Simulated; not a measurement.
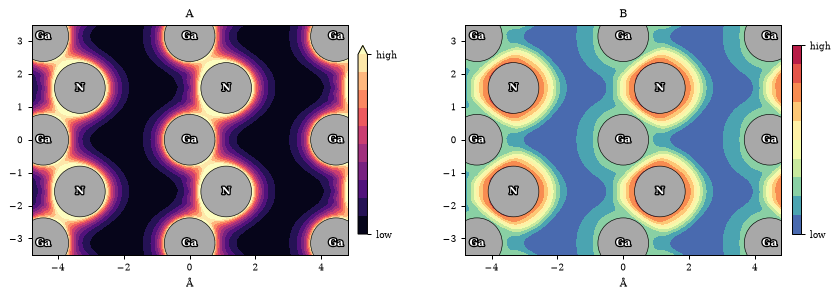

GaN: 2 fields on the (011) plane of the conventional cell, with unlabelled colour scales. Grey discs cover the atomic cores.

Space group F-43m; a cell that goes back to a database of computed crystals (as listed there, or changed since), not necessarily the ambient phase; computed pressure about 14 GPa in this cell.

All numbers below come from an electronic-structure code, Kohn-Sham DFT of a periodic cell, PBE, built-in PAW.

### Match the panels to the quantities (electron localisation function and valence pseudo-density).

Panel A: valence pseudo-density. Panel B: electron localisation function. From the grid: Ga–N (1.93 Å): ρ at the midpoint is about 0.77 e/Å³; the ELF peaks at about 0.85 in the valence shell of N, 0.6 Å from its nucleus, and is about 0.50 at the midpoint.

Time and hardware: a run of the PBE single point behind this (2 atoms in its input) took 1.6 s (wall time) on one thread of Intel Xeon at 2.3 GHz, with a peak memory of 0.32 GiB. The host was shared, so the time is rough. The program was a development build.
